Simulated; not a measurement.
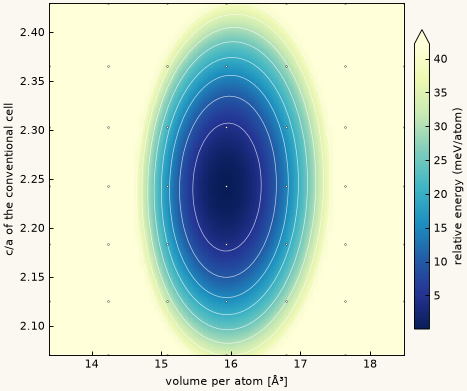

TiAl3 (I4/mmm, No. 139; 4 atoms in the cell). The energy is mapped over volume and the cell's shape. First axis: volume per atom. Second axis: c/a of the conventional cell. Nothing is relaxed (symmetry fixes all fractional coordinates). The grid has 7 × 7 points. Points are written as (first, second). All energies are given in meV/atom relative to the lowest grid point. These are results of DFT PBE, scalar-relativistic, plane waves, PAW, not measurements. Settings: cutoff 520 eV, k-mesh 16×16×16, gaussian smearing 0.15 eV, no spin polarisation.

In the figure: a smooth colour map with a few white contour lines, dots at the grid points, one colour for all values above the top of the scale. Between grid points the surface is interpolated.

> Where is the minimum, and how stiff is the well along each coordinate?

The interpolated minimum is at volume per atom ≈ 15.94 Å³, c/a of the conventional cell ≈ 2.242. The curvatures there are about 0.17 eV/(Å³)² and 9.4 eV, with a cross term of about −0.04 eV/Å³ (per cell of 4 atoms). Round the minimum the two coordinates are nearly uncoupled.

PAW datasets: the set soft_1.

Cost: the run behind this (4 atoms in its input) took 22 min on 2 threads of Arm Neoverse N1. Command: `dft run input.yaml --threads 2 --pin off --max-ram 4096MiB --backend cpu --events-out ev --progress --plain --runs-dir out`. The host was shared, so the time is rough. The program was a development build.
